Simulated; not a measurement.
# Calculations on Si$_{2}$Mo

Part 1: Vibrations

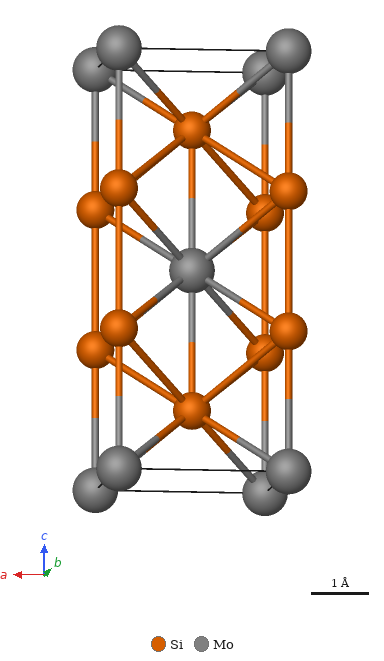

Normal modes of crystalline Si₂Mo relaxed at 35 GPa, space group I4/mmm (No. 139), at the zone centre. The picture is a ball-and-stick view of the conventional cell (2 times the calculation's cell), seen from a free direction. Lengths and directions refer to the drawn axes.

Level of theory: DFT PBEsol, scalar-relativistic, plane waves, PAW.

The input:
```yaml
crystal:
  lattice:
    - [-1.5263218245, 1.5263218245, 3.7781040237]
    - [1.5263218245, -1.5263218245, 3.7781040237]
    - [1.5263218245, 1.5263218245, -3.7781040237]
  atoms:
    - { symbol: Si, position: [0.3334004257, 0.3334004257, 0.0] }
    - { symbol: Si, position: [0.6665995743, 0.6665995743, 0.0] }
    - { symbol: Mo, position: [0.0, 0.0, 0.0] }
basis:
  ecutwfc: 420
kpoints:
  mp_grid: { grid: [20, 20, 20] }
hamiltonian:
  xc: pbesol
scf:
  occupations: { method: fermi_dirac, width: 0.15 }
output:
  eigenvalues: true
phonons:
  method: dfpt
  eigenvectors: true
```

Launched with:
```bash
dft run input.yaml --threads 1 --pin off --max-ram 3072MiB --backend cpu --events-out ev --progress --plain --runs-dir out
```

The frequencies depend somewhat on the k-mesh and the smearing.

Give the spectrum at this point.

The calculation's cell holds 3 atoms, so there are 6 optical modes, in 4 levels. The optical modes span E_u + A₂u + E_g + A₁g. No level is unstable.

```tsv
level	symmetry	frequency (cm⁻¹)	activity
1	E_u	348	infrared-active
2	A₂u	399	infrared-active
3	E_g	415	Raman-active
4	A₁g	510	Raman-active
```

In this calculation the crystal has no gap, so free carriers would screen its infrared response.

The modes drawn as arrows (one member of each degenerate set):

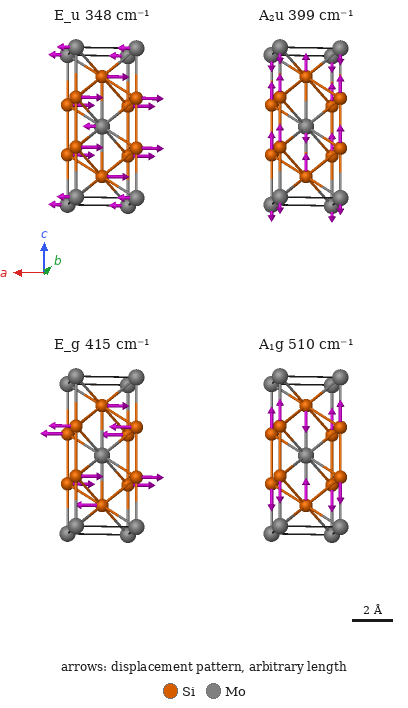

Part 2: One mode

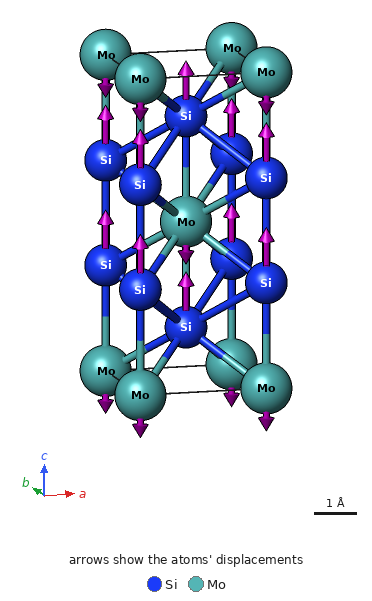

One vibrational mode of a crystal of Si₂Mo relaxed at 18 GPa at the zone centre. The purple arrows give the relative displacements of the atoms. The picture is a ball-and-stick view of the conventional cell (2 times the calculation's cell), seen slightly off an axis. Lengths and directions refer to the drawn axes.

Computed with an electronic-structure code, DFT PBEsol, scalar-relativistic, plane waves, PAW. Settings: plane-wave cutoff 420 eV; k-point mesh 18 × 18 × 18; occupations fermi dirac; smearing width 0.15 eV; target pressure 18 GPa; no spin polarisation.

The frequencies depend somewhat on the k-mesh and the smearing.

> Describe the mode and give its frequency.

This is the A₂u mode at 45.1 meV, optical level 2 of 4, counted from below, infrared-active by symmetry. The Si sublattice moves against the Mo sublattice, along c; it stretches short Mo–Si bonds (2.56 Å); the kinetic energy is shared as Si 63 %, Mo 37 %. In this calculation the crystal has no gap, so free carriers would screen its infrared response.

Part 3: One mode

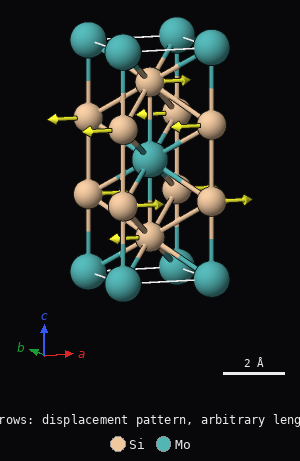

One vibrational mode of solid Si$_{2}$Mo relaxed at 7 GPa at the zone centre. Displacements are drawn as yellow arrows; their common scale and sign are arbitrary. Style: ball-and-stick. Shown: the conventional cell (2 times the calculation's cell), slightly off an axis. Lengths and directions refer to the drawn axes.

Theory: DFT PBEsol, scalar-relativistic, plane waves, PAW.

Input
```yaml
crystal:
  lattice:
    - [-1.5779818059, 1.5779818059, 3.878732884]
    - [1.5779818059, -1.5779818059, 3.878732884]
    - [1.5779818059, 1.5779818059, -3.878732884]
  atoms:
    - { symbol: Si, position: [0.3345631216, 0.3345631216, 0.0] }
    - { symbol: Si, position: [0.6654368784, 0.6654368784, 0.0] }
    - { symbol: Mo, position: [0.0, 0.0, 0.0] }
basis:
  ecutwfc: 420
kpoints:
  mp_grid: { grid: [18, 18, 18] }
hamiltonian:
  xc: pbesol
scf:
  occupations: { method: fermi_dirac, width: 0.15 }
output:
  eigenvalues: true
phonons:
  method: dfpt
  eigenvectors: true
```

Launched with:
```bash
dft run input.yaml --threads 1 --pin off --max-ram 3072MiB --backend cpu --events-out ev --progress --plain --runs-dir out
```

The frequencies depend somewhat on the k-mesh and the smearing.

Give the symmetry, activity and frequency of this mode.

Answer. This is the E_g mode (doubly degenerate; one member of the set is drawn) at 10.6 THz, optical level 3 of 4, counted from below, Raman-active by symmetry. The Mo atoms stay at rest; atoms of one kind move against one another, with no net shift of their sublattice.

Time and hardware: 3 timed runs behind this (PBEsol phonon) took 3.2 to 4.4 min of wall time each, on one thread of Arm Neoverse V2. The hosts were shared, and the program was a development build.
